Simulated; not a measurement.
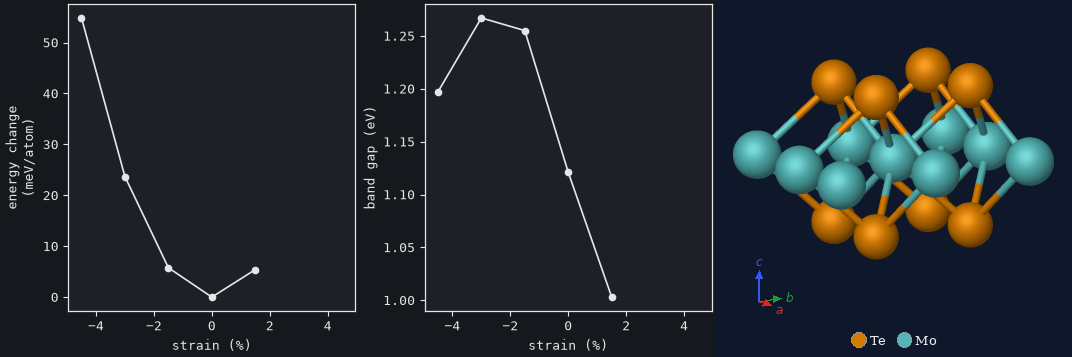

The plot gives the computed energy change and band gap against strain for Te₂Mo, space group P-6m2 (No. 187). The slab (repeated in the plane, vacuum cut away) is drawn beside the plot.

Starting cell:
```
CELL_PARAMETERS angstrom
3.56126 0.00000 0.00000
-1.78063 3.08414 0.00000
0.00000 0.00000 17.52380
ATOMIC_POSITIONS crystal
Te 0.33333 0.66667 0.89791
Te 0.33333 0.66667 0.10209
Mo 0.00000 0.00000 0.00000
```

Computed with an electronic-structure code: energy, stress and cell of a relaxed crystal along a series of strains, atoms and what the cell freedom names relaxed within the symmetry; plane waves with PAW datasets, Γ-centred k mesh; energies extrapolated to zero smearing. Level: r2SCAN, no spin polarisation.

- wave cutoff: 500 eV
- k mesh: 12×12×2
- occupations: Gaussian
- smearing width: 0.02 eV
- strain kind: biaxial in the ab plane
- cell freedom: length and tilt of c free

The points at strain 3.0 % and 4.5 % are left out of the plot. What values does the calculation give there?

```json
{"strain (%)": "3.0", "energy change (meV/atom)": "21.13", "band gap (eV)": "0.900"}
{"strain (%)": "4.5", "energy change (meV/atom)": "46.40", "band gap (eV)": "0.758"}
```

Note: xc potential rough in thin density.

Wall-clock times with 3 atoms in the input: r2SCAN single point, 58 s; r2SCAN cell relaxation (6 runs), 4.4 to 4.9 min each. They ran on one thread of Intel Xeon at 2.5 GHz (Skylake/Cascade Lake). This isn't a like-for-like benchmark. The hosts were shared, and the program was a development build.
